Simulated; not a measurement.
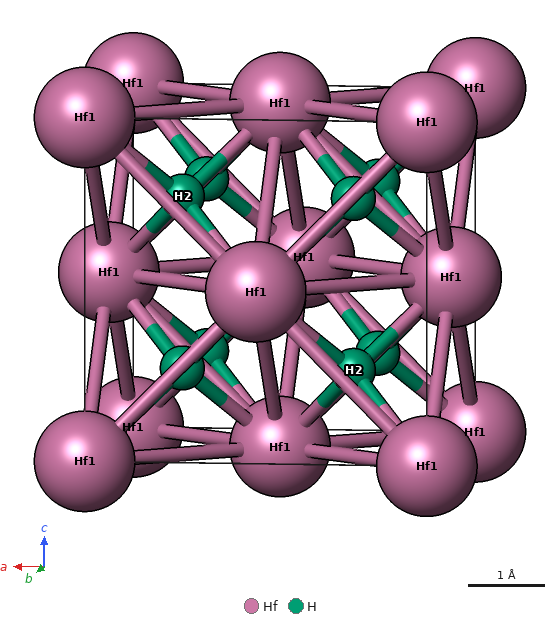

The starting point is a symmetric starting cell of HfH$_{2}$ (made from another compound by putting Hf in place of Ta). Style: ball-and-stick. Shown: the conventional cell (4 times the calculation's cell), from a free direction. Lengths and directions refer to the drawn axes.

Level of theory: DFT PBE, scalar-relativistic, plane waves, PAW. Set-up: plane-wave cutoff 420 eV; k-point mesh 16 × 16 × 16; occupations gaussian; smearing width 0.1 eV; no spin polarisation.

Change: All lengths are scaled by −1.5 % (volume −4.5 %), the atoms keeping their fractional coordinates. No relaxation follows. The starting cell wasn't computed here and needn't be at equilibrium, so the pressure needn't be due to the change alone.

### What does the calculation give for the changed structure?

The pressure is 28.0 GPa (not all of it need come from the change, since the unchanged cell can be under pressure at this level too). All forces vanish by symmetry. Near-neighbour distances before and after: Hf–Hf 3.235 → 3.185 Å, H–Hf 1.981 → 1.951 Å. The space group stays Fm-3m (No. 225).

Drawn alike, the variant:

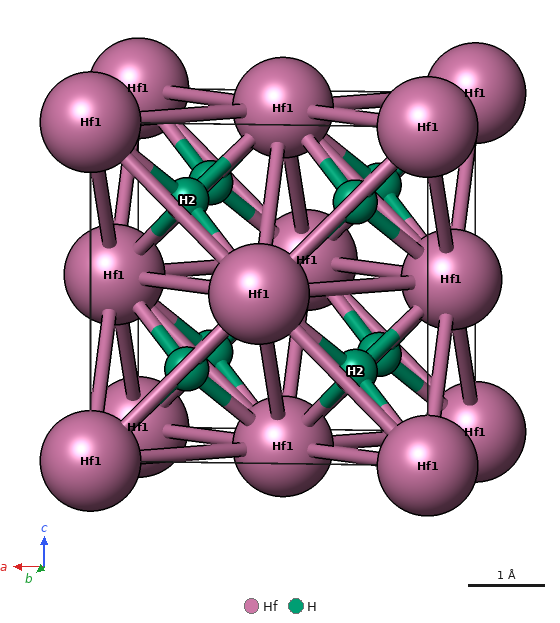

The PBE single point behind this (3 atoms in its input) took 2.4 s of wall time on one thread (processor not recorded). Launch command: `dft run input.yaml --threads 1 --pin off --max-ram 1331MiB --backend cpu --events-out ev --progress --plain --runs-dir out`. The program was a development build.
